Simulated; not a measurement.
A series of calculations on HfH₂

Part 1: Vibrations

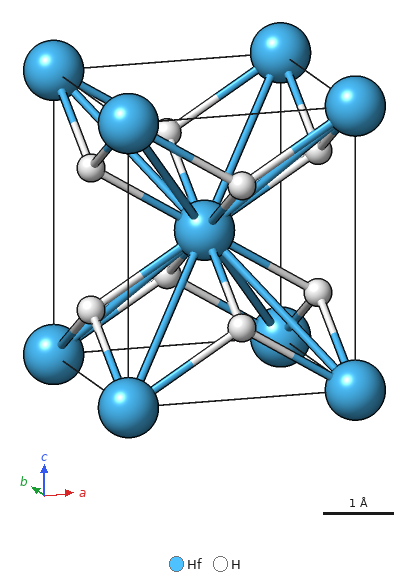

Phonons of solid HfH₂ at 0.98 times its rest volume, at the zone centre. Style: ball-and-stick. Shown: the conventional cell (2 times the calculation's cell), slightly off an axis. Lengths and directions refer to the drawn axes.

The calculation used DFT LDA, scalar-relativistic, plane waves, PAW.

The input:
```yaml
crystal:
  lattice:
    - [-1.7083163295, 1.7083163295, 2.0902310243]
    - [1.7083163295, -1.7083163295, 2.0902310243]
    - [1.7083163295, 1.7083163295, -2.0902310243]
  atoms:
    - { symbol: Hf, position: [0.0, 0.0, 0.0] }
    - { symbol: H, position: [0.75, 0.25, 0.5] }
    - { symbol: H, position: [0.25, 0.75, 0.5] }
basis:
  ecutwfc: 420
kpoints:
  mp_grid: { grid: [18, 18, 18] }
hamiltonian:
  xc: lda
scf:
  occupations: { method: fermi_dirac, width: 0.15 }
output:
  eigenvalues: true
phonons:
  method: dfpt
  eigenvectors: true
```

Run as
```bash
dft run input.yaml --threads 1 --pin off --max-ram 3072MiB --backend cpu --events-out ev --progress --plain --runs-dir out
```

The frequencies depend somewhat on the k-mesh and the smearing.

Question: Which optical modes does it have, at what frequencies, and is it stable there?

Answer: The calculation's cell holds 3 atoms, so there are 6 optical modes, in 4 levels. The optical modes span E_u + A₂u + E_g + B₁g. No level is unstable.

| level | symmetry | frequency (cm⁻¹) | activity |
| --- | --- | --- | --- |
| 1 | E_u | 1141 | infrared-active |
| 2 | A₂u | 1191 | infrared-active |
| 3 | E_g | 1310 | Raman-active |
| 4 | B₁g | 1410 | Raman-active |

In this calculation the crystal has no gap, so free carriers would screen its infrared response.

The modes drawn as arrows (one member of each degenerate set):

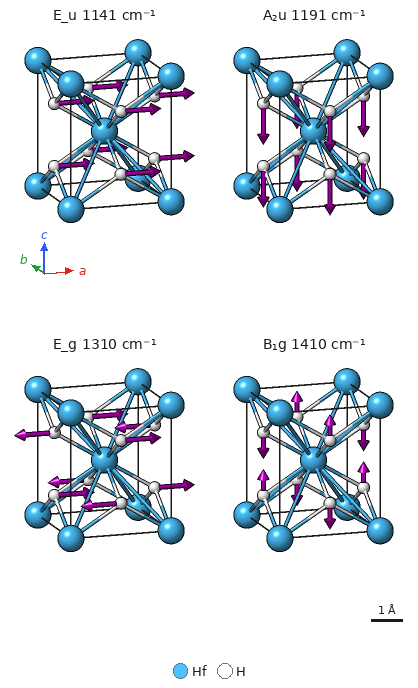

Part 2: Vibrations

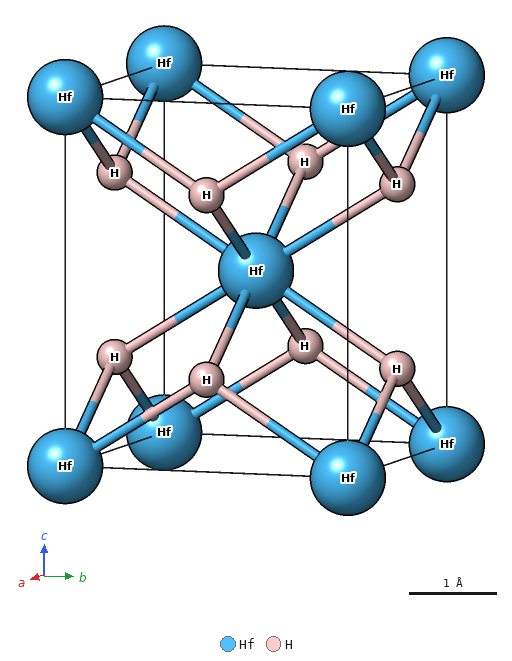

Phonons of a crystal of HfH2 at 1.02 times its rest volume, space group I4/mmm (No. 139), at the zone centre. Style: ball-and-stick. Shown: the conventional cell (2 times the calculation's cell), slightly off an axis. Lengths and directions refer to the drawn axes.

All numbers below come from DFT LDA, scalar-relativistic, plane waves, PAW.

Input file:
```yaml
crystal:
  lattice:
    - [-1.723236838, 1.723236838, 2.1380360806]
    - [1.723236838, -1.723236838, 2.1380360806]
    - [1.723236838, 1.723236838, -2.1380360806]
  atoms:
    - { symbol: Hf, position: [0.0, 0.0, 0.0] }
    - { symbol: H, position: [0.75, 0.25, 0.5] }
    - { symbol: H, position: [0.25, 0.75, 0.5] }
basis:
  ecutwfc: 420
kpoints:
  mp_grid: { grid: [18, 18, 18] }
hamiltonian:
  xc: lda
scf:
  occupations: { method: fermi_dirac, width: 0.15 }
output:
  eigenvalues: true
phonons:
  method: dfpt
  eigenvectors: true
```

Run as
```bash
dft run input.yaml --threads 1 --pin off --max-ram 3072MiB --backend cpu --events-out ev --progress --plain --runs-dir out
```

The frequencies depend somewhat on the k-mesh and the smearing.

> Give the spectrum at this point.

The calculation's cell holds 3 atoms, so there are 6 optical modes, in 4 levels. The optical modes span E_u + A₂u + E_g + B₁g. No level is unstable.

```tsv
level	symmetry	frequency (cm⁻¹)	activity
1	E_u	1075	infrared-active
2	A₂u	1140	infrared-active
3	E_g	1250	Raman-active
4	B₁g	1358	Raman-active
```

In this calculation the crystal has no gap, so free carriers would screen its infrared response.

The displacement patterns (one member of each degenerate set):

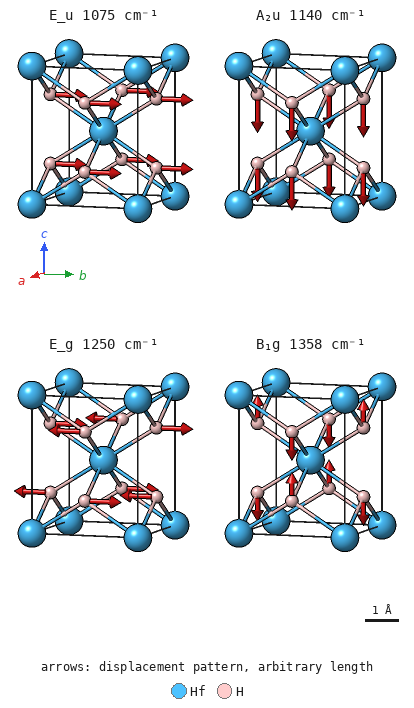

Part 3: One mode

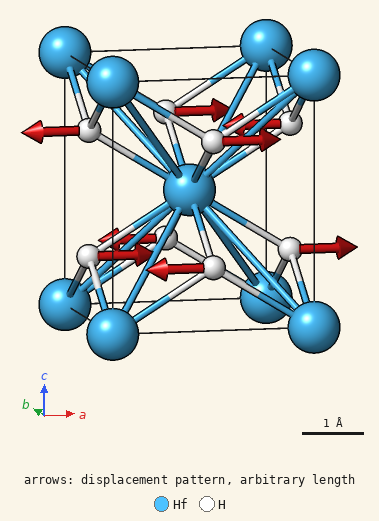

One vibrational mode of crystalline HfH2 at the zone centre. The red arrows are the displacements of the atoms (eigenvector over the root of the mass), of arbitrary overall length and sign. Style: ball-and-stick. Shown: the conventional cell (2 times the calculation's cell), slightly off an axis. Lengths and directions refer to the drawn axes.

Computed with DFT LDA, scalar-relativistic, plane waves, PAW. (plane-wave cutoff 420 eV; k-point mesh 18 × 18 × 18; occupations fermi dirac; smearing width 0.15 eV; no spin polarisation)

The frequencies depend somewhat on the k-mesh and the smearing.

> Give the symmetry, activity and frequency of this mode.

This is the E_g mode (doubly degenerate; one member of the set is drawn) at 158.6 meV, optical level 3 of 4, counted from below, Raman-active by symmetry. The Hf atoms stay at rest; atoms of one kind move against one another, with no net shift of their sublattice; it stretches short H–Hf bonds (2.02 Å).

Cost: 3 timed runs behind this (LDA phonon) took 3.2 to 4.4 min of wall time each, on one thread of Arm Neoverse V1 or Intel Xeon Platinum 8259CL (Skylake/Cascade Lake). The hosts were shared, so the times are rough. The program was a development build.
